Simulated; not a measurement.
```
Al
1.0
     2.02398    0.00000   -2.02398
     0.00000    2.02398   -2.02398
     8.77058    8.09592    7.42126
Al
6
Direct
  0.30556 0.16667 0.58333
  0.69444 0.83333 0.41667
  0.58333 0.50000 0.75000
  0.13889 0.16667 0.08333
  0.86111 0.83333 0.91667
  0.41667 0.50000 0.25000
```

Space group P-1; not relaxed (largest force 0.8 eV/Å).

Theory: DFT PBE, scalar-relativistic, plane waves, PAW.

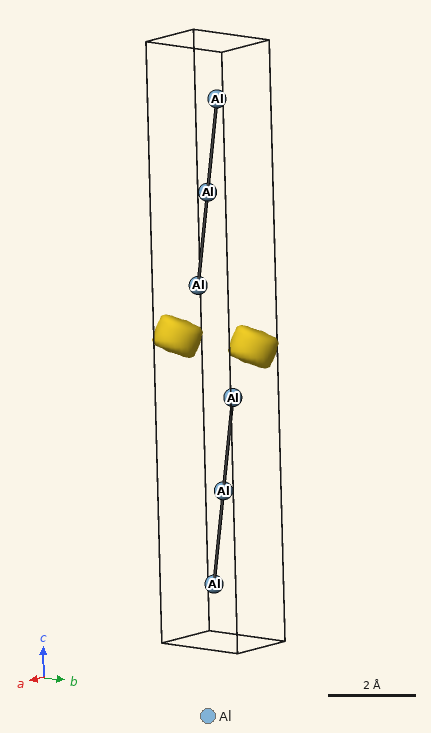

Al. Isosurface of the ELF at 0.75 (yellow), seen slightly off an axis. Only the valence region is drawn (cores and ρ < 0.01 e/Å³ removed). Sticks mark near contacts.

Core electrons are frozen (PAW), and the valence fields are smoothed inside the atomic spheres.

**Identify the bonds, lone pairs and shells in this picture.**

The surface consists of one region between bonded Al–Al atoms, counted in one cell of 6 atoms. Any copies at cell faces, edges or corners count once.

Values along some short contacts:
Al–Al (2.52 Å): the ELF peaks at about 0.85 between the atoms. Al–Al (2.86 Å): the ELF peaks at about 0.65 between the atoms.

**Metal or insulator at this level of theory?**

It is gapless in this calculation (a metal or semimetal).

Run time: the PBE single point behind this (6 atoms in its input) needed 31 s of wall time on 2 threads of AMD EPYC 7R43 (Zen 3), with a peak memory of 1.1 GiB. Command: `dft run input.yaml --threads 2 --pin off --max-ram 5120MiB --backend cpu --events-out ev --progress --plain --runs-dir out`. The host was shared with other jobs. The program was a development build.
